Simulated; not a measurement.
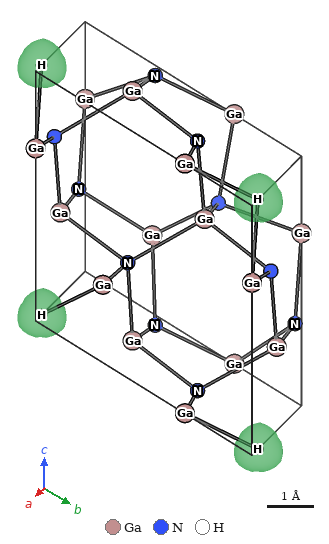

Figure. Ga$_{6}$HN$_{6}$ (cell charge −1, with a compensating background) (cell with a defect). Isosurface of the ELF at 0.9 (green), seen slightly off an axis. Core shells and regions of very low density are left out. Sticks mark near contacts.

All numbers below come from DFT PBE, scalar-relativistic, plane waves, PAW.

Core electrons are frozen (PAW), and the valence fields are smoothed inside the atomic spheres.

Question: What do the ELF domains correspond to?

Answer: The ELF exceeds this value in one region around a hydrogen nucleus, counted in one cell of 13 atoms. Any copies at cell faces, edges or corners count once.

Values along some short contacts:
Ga–H (1.84 Å): the ELF climbs to about 1 towards the hydrogen. Ga–N (1.93 Å): the ELF peaks at about 0.85 in the valence shell of N, 0.7 Å from its nucleus, and is about 0.50 at the midpoint.

Question: Does the calculation give a band gap?

Answer: It is gapped, with a Kohn–Sham gap of 1.2 eV on the k-point mesh (the band edges may lie off the mesh, which would make the gap smaller).

Time and hardware: a run of the PBE relaxation behind this (13 atoms in its input) took 28 s on 4 threads of Arm Neoverse V2, with a peak memory of 0.55 GiB. The command was `dft run input.yaml --threads 4 --pin off --max-ram 10240MiB --backend cpu --events-out ev --progress --plain --runs-dir out`. The host was shared, so the time is rough. The program was a development build.
